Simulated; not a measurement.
# Calculations on NiH

## 1. Relaxation

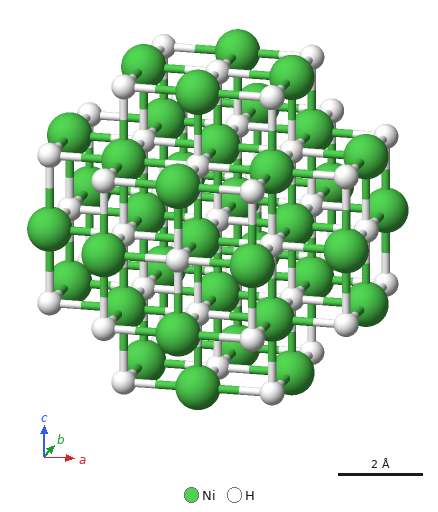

This is the input geometry for a relaxation of solid NiH (set up in Fm-3m) (coarse preliminary run). A ball-and-stick model of the conventional cell (4 times the calculation's cell), seen slightly off an axis. Lengths and directions refer to the drawn axes.

Theory: DFT PBE, scalar-relativistic, plane waves, PAW.

The input:
```yaml
crystal:
  lattice:
    - [0.0, 1.8386712457, 1.8386712457]
    - [1.8386712457, 0.0, 1.8386712457]
    - [1.8386712457, 1.8386712457, 0.0]
  atoms:
    - { symbol: Ni, position: [0.0, 0.0, 0.0] }
    - { symbol: H, position: [0.5, 0.5, 0.5] }
basis:
  ecutwfc: 420
kpoints:
  mp_grid: { grid: [10, 10, 10] }
hamiltonian:
  xc: pbe
scf:
  occupations: { method: gaussian, width: 0.1 }
output:
  forces: true
  stress: true
  eigenvalues: true
relax:
  adjacent_minimum: "off"
  f_tol: 0.05
  max_steps: 80
  cell: { stress_tol: 0.5 }
```

Command:
```bash
dft run input.yaml --threads 1 --pin off --max-ram 1331MiB --backend cpu --events-out ev --progress --plain --runs-dir out
```

**Where does the relaxation end?**

No atom moves by more than 0.005 Å relative to the cell. Cell: a = b = c 3.677 → 3.722 Å (+1.2 %). Volume +3.7 %. Some distances before and after: Ni1–H2 1.839 → 1.861 Å. The space group stays Fm-3m (No. 225). The energy falls by 11.3 meV per cell of the calculation in 2 accepted moves (3 points after the start). All forces vanish by symmetry, so only the cell relaxes. The pressure goes from 7.99 to 0.20 GPa. The SCF was repeated once at an unchanged geometry on a basis and grid sized afresh for the cell, which shifted the energy by 0.6 meV per cell of the calculation at most. The run took about 4 core-seconds on a shared host.

After the run, drawn alike:

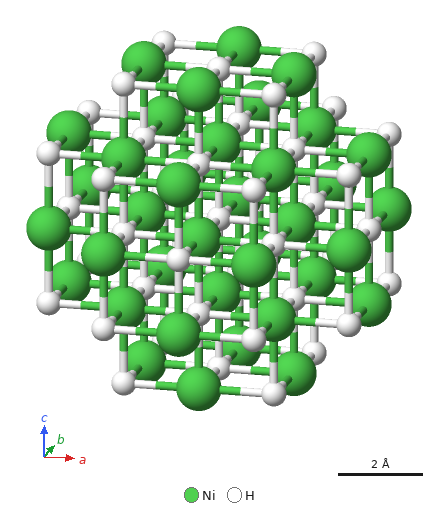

## 2. A change

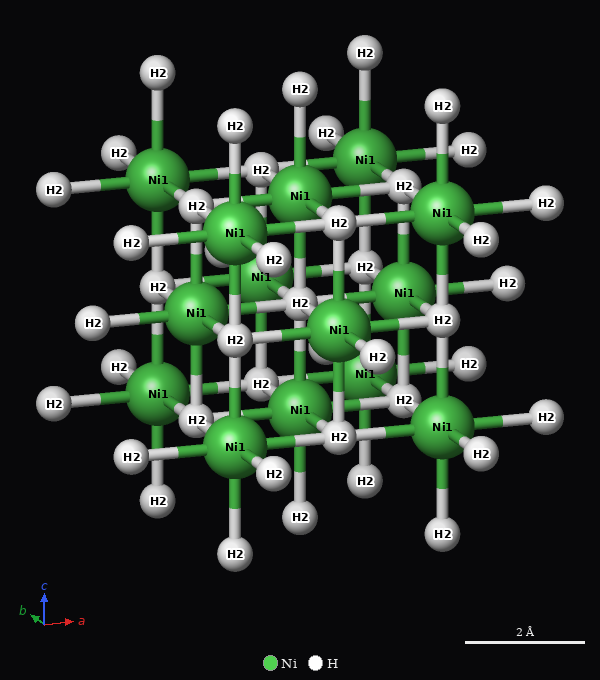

Reference structure: solid NiH (set up in Fm-3m). The picture is a ball-and-stick view of the conventional cell (4 times the calculation's cell), seen slightly off an axis. Lengths and directions refer to the drawn axes.

Computed with an electronic-structure code, DFT PBE, scalar-relativistic, plane waves, PAW. Settings: plane-wave cutoff 420 eV; k-point mesh 20 × 20 × 20; occupations gaussian; smearing width 0.1 eV; no spin polarisation.

Change: The crystal is put under a hydrostatic pressure of 90 GPa. Cell and atoms are relaxed at that pressure.

Predict the response.

It costs 323 meV per atom. The pressure goes from 0.0 to 90.0 GPa. The drawn cell changes as follows: a = b = c 3.722 → 3.418 Å (−8.2 %); the volume changes by −22.5 %. The atoms keep their places relative to the cell (all moves are under 0.005 Å). Some distances before and after: H–Ni 1.861 → 1.709 Å. The space group stays Fm-3m (No. 225).

The changed structure in the same view:

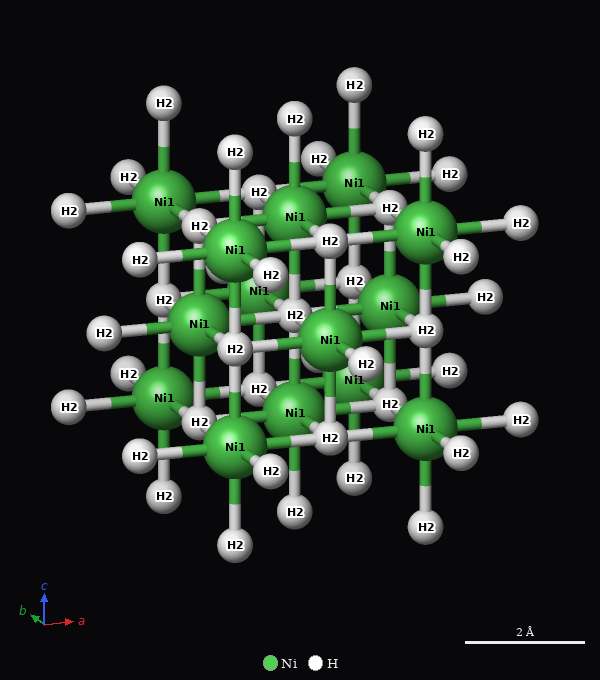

## 3. Series

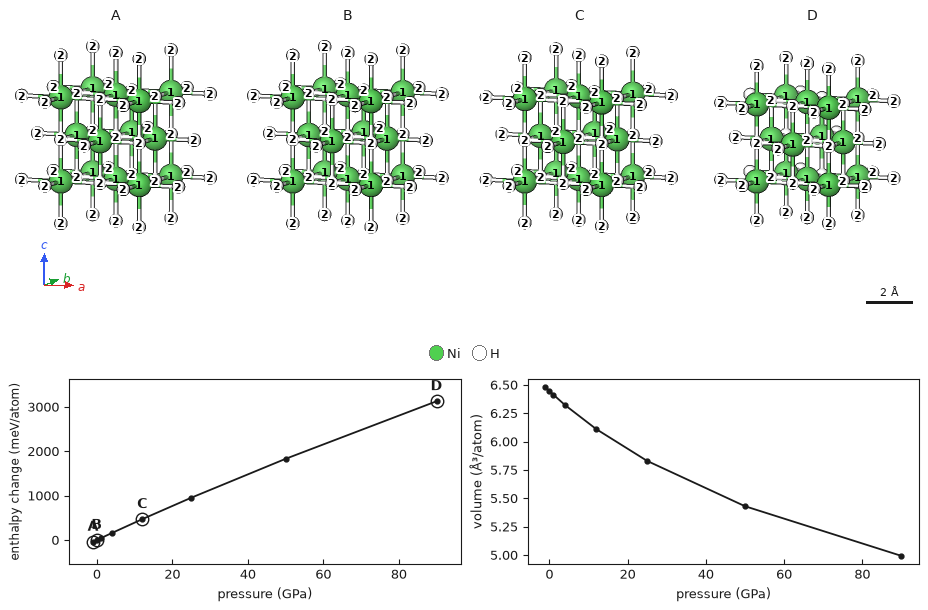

Members of a series of calculations on crystalline NiH (set up in Fm-3m), marked on the first curve. A ball-and-stick model of the conventional cell (4 times the calculation's cell), seen slightly off an axis. Lengths and directions refer to the drawn axes.

Theory: DFT PBE, scalar-relativistic, plane waves, PAW. Set-up: plane-wave cutoff 420 eV; k-point mesh 20 × 20 × 20; occupations gaussian; smearing width 0.1 eV; no spin polarisation.

Describe the series.

The structure is relaxed at several pressures. A (pressure −1.0 GPa): enthalpy change −40.3 meV/atom, volume 6.48 Å³ per atom. B (pressure 0.0 GPa): enthalpy change 0.0 meV/atom, volume 6.45 Å³ per atom. C (pressure 12.0 GPa): enthalpy change 470 meV/atom, volume 6.11 Å³ per atom. D (pressure 90.0 GPa): enthalpy change 3127 meV/atom, volume 4.99 Å³ per atom. The rest compares A with D. The drawn cell changes as follows: a = b = c 3.729 → 3.418 Å (−8.3 %); the volume changes by −22.9 %. Among the bonded contacts that change: H–Ni 1.864 → 1.709 Å.
